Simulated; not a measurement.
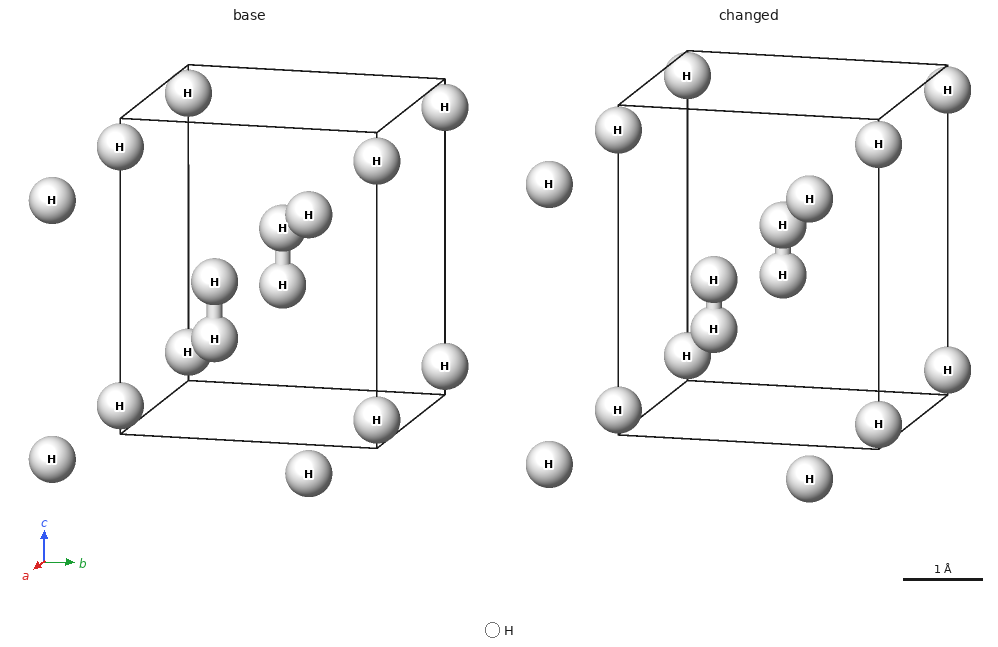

Left: a symmetric starting cell of H. Right: the same structure after one change, at the same scale. Style: ball-and-stick. Shown: the conventional cell (2 times the calculation's cell), repeated 2 × 1 × 1 with one cell outlined, slightly off an axis. Lengths and directions refer to the drawn axes.

All numbers below come from DFT PBEsol, scalar-relativistic, plane waves, PAW. Settings: plane-wave cutoff 420 eV; k-point mesh 10 × 10 × 10; occupations gaussian; smearing width 0.02 eV; no spin polarisation.

**What was changed?**

The cell is strained by +4.4 % along c and +1.4 % across it (volume +7.5 %) and atoms are displaced by 0.06 Å relative to the cell. No relaxation follows. The starting cell wasn't computed here and needn't be at equilibrium, so the pressure needn't be due to the change alone.

**What does the change do?**

The pressure is 7.2 GPa (not all of it need come from the change, since the unchanged cell can be under pressure at this level too). The principal stresses (compression positive) are 21.5 GPa along c and 0.1 GPa across it. The largest forces, 5.2 eV/Å, act on 2 H atoms of the calculation's cell. The forces point straight back along the displacements (cosine −1.00). Some distances before and after: H–H 0.742 → 0.650 Å. The space group stays I4/mmm (No. 139).

The PBEsol single point behind this (2 atoms in its input) took 4 s of wall time on one thread (processor not recorded). Launch command: `dft run input.yaml --threads 1 --pin off --max-ram 1331MiB --backend cpu --events-out ev --progress --plain --runs-dir out`. The program was a development build.
